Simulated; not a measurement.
This input was run:

```
crystal:
  lattice:
    - [0.0, 3.3057261382, 3.3057261382]
    - [3.3057261382, 0.0, 3.3057261382]
    - [3.3057261382, 3.3057261382, 0.0]
  atoms:
    - { symbol: Rb, position: [0.0, 0.0, 0.0] }
    - { symbol: Cl, position: [0.5, 0.5, 0.5] }
kpoints:
  mp_grid: { grid: [6, 6, 6] }
  band_path:
    path:
      - [[0.0, 0.0, 0.0], [0.5, 2.920567429055e-17, 0.5], [0.625, 0.25, 0.625]]
      - [[0.375, 0.375, 0.75], [0.0, 0.0, 0.0], [0.5, 0.5, 0.5], [0.5, 0.25, 0.75], [0.5, 2.920567429055e-17, 0.5]]
    npoints: 10
hamiltonian:
  xc: pbe
scf:
  occupations: { method: fermi_dirac, width: 0.02 }
  n_extra_bands: 4
output:
  forces: true
  stress: true
  eigenvalues: true
```

System: rocksalt RbCl, space group Fm-3m (No. 225), 2 atoms in the primitive cell, relaxed with r2SCAN.

PBE, built-in PAW set, no spin polarisation, no spin-orbit coupling, 6×6×6 k mesh, 420 eV cutoff, Fermi-Dirac smearing of 0.02 eV.

What does the calculation give for the electronic structure? The path is Γ–X–U|K–Γ–L–W–X.

The bands leave a gap. The gap along this path is 4.96 eV and direct: both edges lie at Γ. Three bands meet at the valence-band top at Γ: it is triply degenerate (spin aside). The top valence band spans 0.3 eV and the lowest conduction band 2.7 eV; the flat valence band points to heavy, poorly mobile holes. The direct gaps are 4.96 eV at Γ, 8.02 eV at L and 7.88 eV at W.

LDA, GGA and most meta-GGA functionals understate gaps.

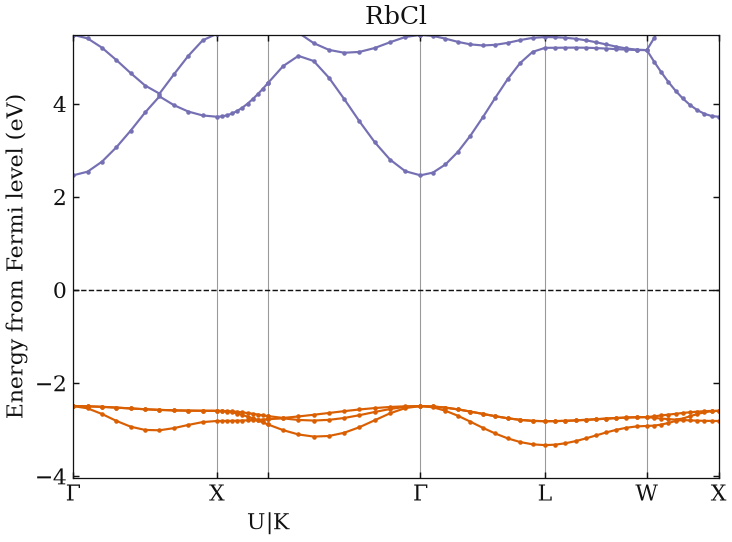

Band structure. Energies are counted from the Fermi level.

The PBE band structure behind this (2 atoms in its input) took 1 s (wall time) on 2 threads (processor not recorded). Launch command: `dft run input.yaml --threads 2 --pin off --max-ram 2211MiB --backend cpu --events-out ev --progress --plain --runs-dir out`. The program was a development build.
